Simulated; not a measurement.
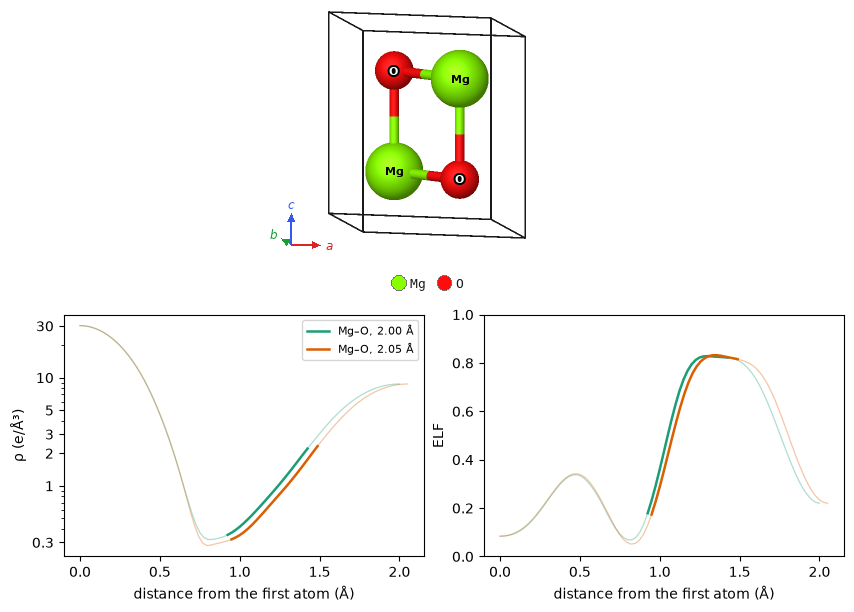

The picture shows: MgO. Valence electron density and electron localisation function along straight lines between neighbouring atoms. Thin, pale parts lie inside the atomic spheres. The structure is drawn too.

Space group P6₃/mmc; a cell that goes back to a database of computed crystals (as listed there, or changed since), not necessarily the ambient phase; computed pressure about 10 GPa in this cell; PAW files of the earlier set (soft_1).

Level of theory: DFT PBE, scalar-relativistic, plane waves, PAW.

In a PAW calculation such maps are meaningful between the atoms, not at the nuclei.

```cif
data_structure
_symmetry_space_group_name_H-M 'P 1'
_symmetry_Int_Tables_number 1
_cell_length_a 3.4630
_cell_length_b 3.4630
_cell_length_c 4.1030
_cell_angle_alpha 90.000
_cell_angle_beta 90.000
_cell_angle_gamma 120.000
_cell_volume 42.61
loop_
_atom_site_label
_atom_site_type_symbol
_atom_site_fract_x
_atom_site_fract_y
_atom_site_fract_z
_atom_site_occupancy
Mg1 Mg 0.66667 0.33333 0.75000 1
Mg2 Mg 0.33333 0.66667 0.25000 1
O1 O 0.66667 0.33333 0.25000 1
O2 O 0.33333 0.66667 0.75000 1
```

> Compare the contacts.

Mg–O (2.00 Å): ρ at the midpoint is about 0.42 e/Å³; the ELF peaks at about 0.85 in the valence shell of O, 0.7 Å from its nucleus, and is about 0.35 at the midpoint (a closed-shell, largely ionic contact).
Mg–O (2.05 Å): ρ at the midpoint is about 0.37 e/Å³; the ELF peaks at about 0.85 in the valence shell of O, 0.7 Å from its nucleus, and is about 0.35 at the midpoint; an ionic contact with no shared pair.

Cost: the PBE single point behind this (4 atoms in its input) took 2.9 s of wall time on one thread of Intel Xeon Platinum 8488C (Sapphire Rapids), with a peak memory of 0.39 GiB. Launch command: `dft run input.yaml --threads 1 --pin off --max-ram 2048MiB --backend cpu --events-out ev --progress --plain --runs-dir out`. The host was shared with other jobs. The program was a development build.
